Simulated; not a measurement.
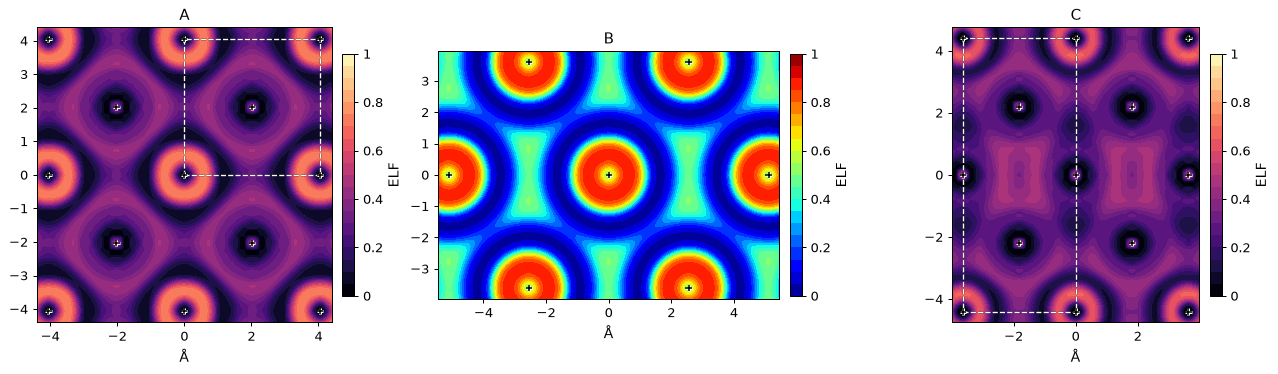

The electron localisation function of 3 systems, each on a plane through atoms (crosses mark nuclei in the plane).

Level of theory: DFT PBEsol, scalar-relativistic, plane waves, PAW.

System 1: TiGa₃, the (010) plane of the conventional cell. Space group I4/mmm; changed on purpose from its base cell (biaxial strain in the a-b plane, c and atoms relaxed: -3.0 %); computed pressure about 7 GPa in this cell; computed without spin polarisation.

```yaml
crystal:
  lattice:
    - [3.63319, 0.00000, 0.00000]
    - [0.00000, 3.63319, 0.00000]
    - [0.00000, 0.00000, 8.80543]
  atoms:
    - { symbol: Ti, position: [0.00000, 0.00000, 0.00000] }
    - { symbol: Ti, position: [0.50000, 0.50000, 0.50000] }
    - { symbol: Ga, position: [0.50000, 0.50000, 0.00000] }
    - { symbol: Ga, position: [0.00000, 0.50000, 0.25000] }
    - { symbol: Ga, position: [0.50000, 0.00000, 0.25000] }
    - { symbol: Ga, position: [0.00000, 0.00000, 0.50000] }
    - { symbol: Ga, position: [0.50000, 0.00000, 0.75000] }
    - { symbol: Ga, position: [0.00000, 0.50000, 0.75000] }
```

System 2: K, the (011) plane of the conventional cell. Space group Im-3m; changed on purpose from its base cell (strain -0.025 along x and y, -0.025 along z, atoms carried along); computed without spin polarisation.

System 3: ScGa₃, the (010) plane of the conventional cell. Space group Pm-3m.

Question: Which map belongs to which system?

Answer: Panel A is system 3, ScGa₃: the plane holds Sc and Ga. Sc–Ga (2.86 Å): the ELF is about 0.25 at the midpoint: no shared electron pair shows on this line. Panel B is system 2, K: the plane holds K. K–K (4.42 Å): the ELF is about 0.20 at the midpoint; no localised pair shows between them. Panel C is system 1, TiGa₃: the plane holds Ti and Ga. Ga–Ga (2.85 Å): the ELF is about 0.35 at the midpoint.

Wall-clock times: PBEsol single point, 4.5 s; PBEsol cell relaxation (2 runs, 4 to 8 atoms), 49 s to 2.5 min each. They ran on one thread of Arm Neoverse V1. Launch command: `dft run input.yaml --threads 1 --pin off --max-ram 2560MiB --backend cpu --events-out ev --progress --plain --runs-dir out`. This isn't a like-for-like benchmark. The hosts were shared, so the times are rough. The program was a development build.
